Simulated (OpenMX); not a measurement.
**HfTe₂: 7 runs along one coordinate**

System: HfTe₂ (P-3m1, 3 atoms in the cell).
Method: Kohn-Sham DFT of a periodic cell, LDA, OpenMX 2013 LDA set, no spin polarisation (OpenMX 3.8.5).

The 7 runs differ only in the geometry, by an even scaling of the cell at fixed fractional positions. The structure derives from a Materials Project entry.

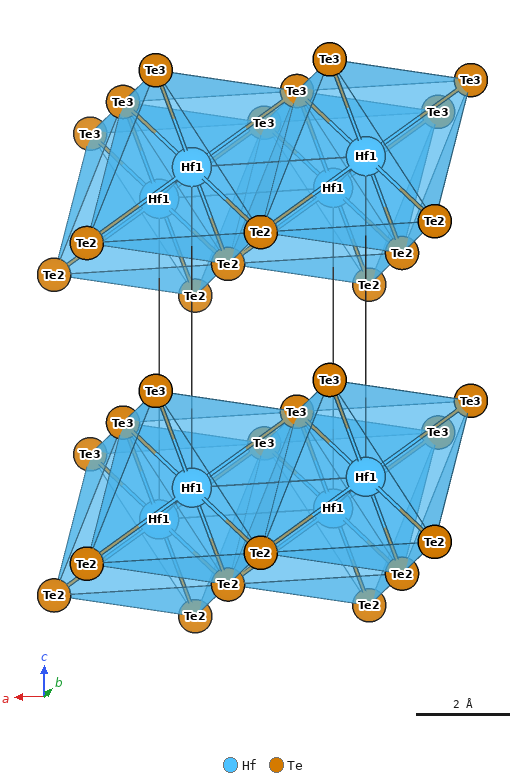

Figure 1. The structure of run 4 (polyhedral view of the cell of the calculation, seen at an oblique angle; polyhedra are completed across the faces of the cell; atoms are numbered from 1 in the order of the input). An atom can appear more than once, as a periodic image.

## Input of run 4
```
System.CurrrentDirectory             ./
System.Name                          HfTe2
DATA.PATH                            ./DFT_DATA13
level.of.stdout                      1
level.of.fileout                     0
Species.Number                       2
<Definition.of.Atomic.Species
  Hf  Hf7.0-s3p2d2f1         Hf_CA13
  Te  Te7.0-s3p2d2f1         Te_CA13
Definition.of.Atomic.Species>

Atoms.Number                         3
Atoms.SpeciesAndCoordinates.Unit     FRAC
<Atoms.SpeciesAndCoordinates
    1  Hf    0.0000000000    0.0000000000    0.0000000000   6.000  6.000
    2  Te    0.6666666667    0.3333333333    0.7526993500   8.000  8.000
    3  Te    0.3333333333    0.6666666667    0.2473006500   8.000  8.000
Atoms.SpeciesAndCoordinates>

Atoms.UnitVectors.Unit               Ang
<Atoms.UnitVectors
     3.9924001523    0.0000000000    0.0000000000
    -1.9962000762    3.4575199540    0.0000000000
     0.0000000000    0.0000000000    7.0323627100
Atoms.UnitVectors>

scf.XcType                           LDA
scf.SpinPolarization                 off
scf.ElectronicTemperature            580.226
scf.energycutoff                     500.0
scf.maxIter                          100
scf.EigenvalueSolver                 band
scf.Kgrid                            9 9 5
scf.Mixing.Type                      rmm-diisk
scf.Init.Mixing.Weight               0.05
scf.Min.Mixing.Weight                0.001
scf.Max.Mixing.Weight                0.3
scf.Mixing.History                   25
scf.Mixing.StartPulay                8
scf.criterion                        1.0e-8
scf.stress.tensor                    on
MD.Type                              nomd
Band.dispersion                      on
Band.Nkpath                          9
<Band.kpath
   12   0.000000  0.000000  0.000000    0.500000  0.000000  0.000000  G M
    7   0.500000  0.000000  0.000000    0.333333  0.333333  0.000000  M K
   13   0.333333  0.333333  0.000000    0.000000  0.000000  0.000000  K G
    6   0.000000  0.000000  0.000000    0.000000  0.000000  0.500000  G A
   12   0.000000  0.000000  0.500000    0.500000  0.000000  0.500000  A L
    7   0.500000  0.000000  0.500000    0.333333  0.333333  0.500000  L H
   13   0.333333  0.333333  0.500000    0.000000  0.000000  0.500000  H A
    6   0.500000  0.000000  0.500000    0.500000  0.000000  0.000000  L M
    6   0.333333  0.333333  0.000000    0.333333  0.333333  0.500000  K H
Band.kpath>
```

Command:
```bash
openmx HfTe2.dat -nt 1 > HfTe2.std
```

Run 5 has the same physical settings and fractional positions; its lattice vectors (Å) are:
```
   4.018841    0.000000    0.000000
  -2.009420    3.480418    0.000000
   0.000000    0.000000    7.078936
```

## Results, with one run withheld

| run | volume per atom (Å³) | free energy per atom, from the lowest run given (meV) |
| --- | --- | --- |
| 1 | 30.416 | 0.00 |
| 2 | 31.063 | 0.48 |
| 3 | 31.711 | 6.32 |
| 4 | 32.358 | 17.03 |
| 5 | 33.005 | ? |
| 6 | 33.652 | 51.20 |
| 7 | 34.299 | 73.81 |

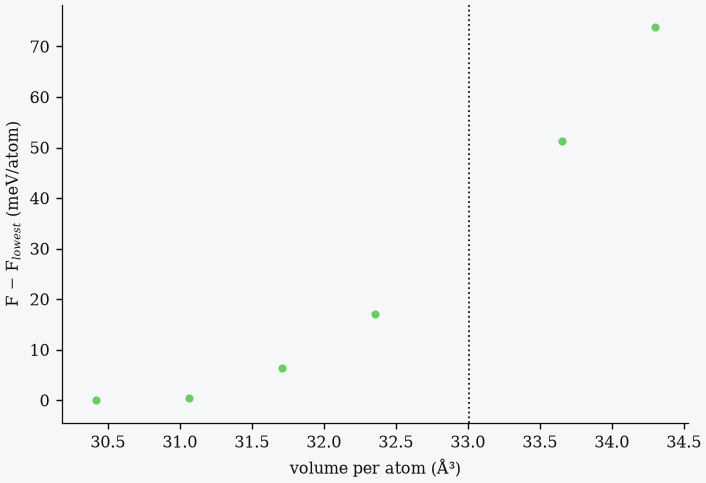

Figure 2. Free energy per atom of the runs given; the dotted line marks run 5.

What should run 5 give?

A cubic polynomial in V^(−2/3) (the Birch–Murnaghan form), fitted to the 6 runs given, misses them by at most 0.01 meV per atom. With x = V^(−2/3) − 0.09880 Å⁻², it reads F = 14.012 − 8992.2 x + 1.3958e+06 x² − 6.8266e+05 x³ (meV per atom). At run 5 it gives 32.13 meV per atom, and the run itself gives 32.17. The fit has its minimum at 30.684 Å³ per atom, where V d²F/dV² gives 67.1 GPa. Cell shape and fractional positions are held, so this is the stiffness under even scaling; the relaxed bulk modulus wasn't computed and can be far lower in a crystal of layers, chains or molecules like this one.

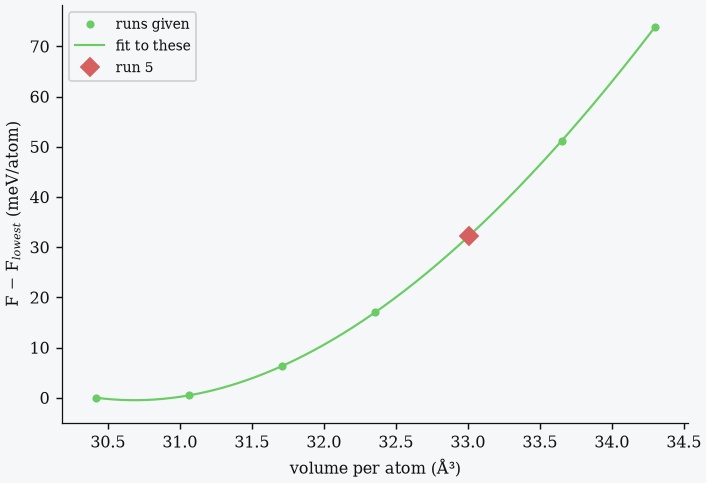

Figure 3. The fit and the withheld run.

## Some lines of the output (run 5)
```
[...]
  Cell_Volume =    668.184966352659 (Bohr^3)
        Total energy (Hartree) at MD = 1
   kloop=0
   kloop=1
   kloop=202
```

Notes: Points of doubt noted for this run: few d functions beyond semicore. Spin–orbit coupling is left out, which matters for Hf. With a small basis of atomic orbitals these values can differ much from converged plane-wave results.

Wall-clock times with 3 atoms in the input: LDA single point (6 runs), 2.6 to 2.9 min each; LDA band structure, 2.8 min. They ran on one thread of Arm Neoverse V1. The times give a sense of scale, and aren't a controlled comparison. The hosts were shared, so the times are rough.
